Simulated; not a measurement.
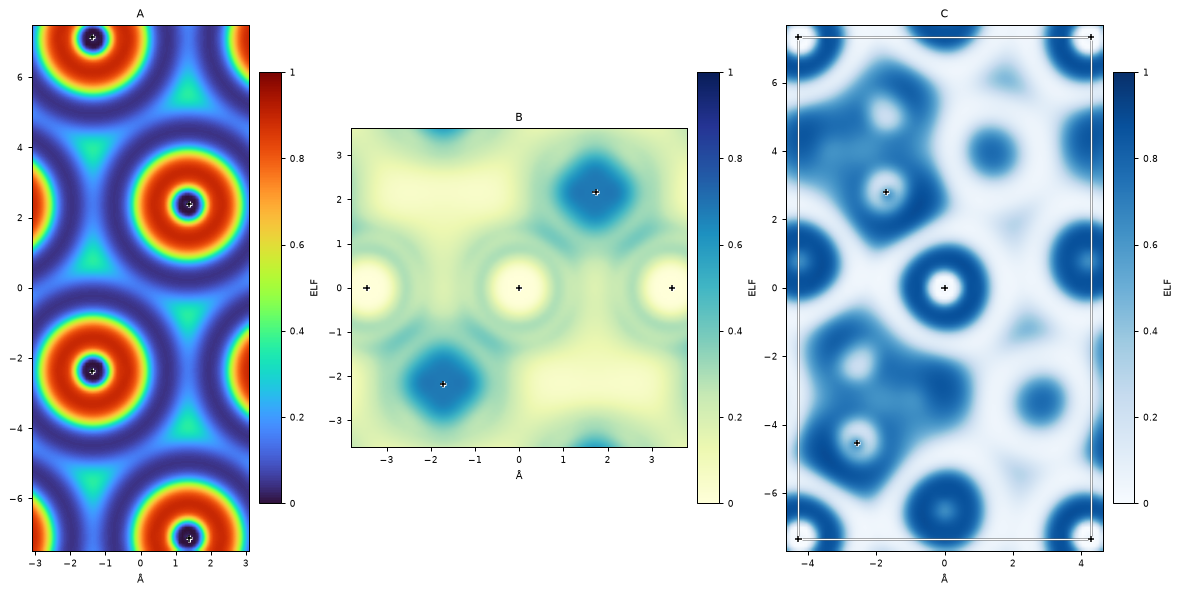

The ELF of 3 systems, each on a plane through atoms (crosses mark nuclei in the plane).

Method: DFT PBE, scalar-relativistic, plane waves, PAW.

System 1: SnPt, the (110) plane of the conventional cell. Space group P6₃/mmc; a generated structure, not necessarily the stable one.

System 2: Ba$_{3}$Si$_{4}$, the (101) plane of the conventional cell. Space group P4₂/mnm; a structure from a database of computed crystals, not necessarily the ambient phase; started from the database_136 prototype, which need not be the ambient phase.

```
Ba Si
1.0
     8.54592    0.00000    0.00000
     0.00000    8.54592    0.00000
     0.00000    0.00000   11.93069
Ba Si
12 16
Cartesian
  4.2730 0.0000 8.9480
  4.2730 0.0000 2.9827
  0.0000 4.2730 8.9480
  0.0000 4.2730 2.9827
  0.0000 0.0000 9.9199
  4.2730 4.2730 3.9545
  4.2730 4.2730 7.9761
  0.0000 0.0000 2.0108
  5.6700 5.6700 0.0000
  7.1489 1.3970 5.9653
  1.3970 7.1489 5.9653
  2.8760 2.8760 0.0000
  6.8419 6.8419 7.6930
  1.7041 1.7041 7.6930
  6.8419 6.8419 4.2377
  2.5689 5.9770 1.7277
  5.9770 2.5689 1.7277
  5.9770 2.5689 10.2030
  2.5689 5.9770 10.2030
  1.7041 1.7041 4.2377
  5.9713 0.8556 0.0000
  2.5746 7.6903 0.0000
  0.8556 5.9713 0.0000
  5.1286 6.8476 5.9653
  7.6903 2.5746 0.0000
  1.6983 3.4173 5.9653
  6.8476 5.1286 5.9653
  3.4173 1.6983 5.9653
```

System 3: Cs, the (011) plane of the calculation cell. Space group Fm-3m; a structure from a database of computed crystals, not necessarily the ambient phase; computed without spin polarisation.

```
Cs
1.0
     0.00000    3.88582   -3.88582
     7.77164    0.00000    0.00000
    -3.88582   -7.77164   -3.88582
Cs
3
Direct
  0.33333 0.33333 0.66667
  0.66667 0.66667 0.33333
  0.00000 0.00000 0.00000
```

Question: Match each panel to its system.

Answer: Panel A is system 3, Cs: the plane holds Cs. Cs–Cs (5.50 Å): the ELF is about 0.15 at the midpoint (no localised pair shows between them). Panel B is system 1, SnPt: the plane holds Sn and Pt. Sn–Pt (2.77 Å): the ELF is about 0.40 at the midpoint. Panel C is system 2, Ba$_{3}$Si$_{4}$: the plane holds Ba and Si. Ba–Si (3.28 Å): the ELF peaks at about 0.85 in the valence shell of Si, 1.0 Å from its nucleus, and drops to about 0.15 between the two atoms.

Wall time of the runs: PBE single point (4 atoms), 73 s; PBE cell relaxation (2 runs, 3 to 28 atoms), 77 s to 25 min each. They ran on one thread of Arm Neoverse V1 or Arm Neoverse V2. Launch command: `dft run input.yaml --threads 1 --pin off --max-ram 2560MiB --backend cpu --events-out ev --progress --plain --runs-dir out`. This isn't a like-for-like benchmark. The hosts were shared, and the program was a development build.
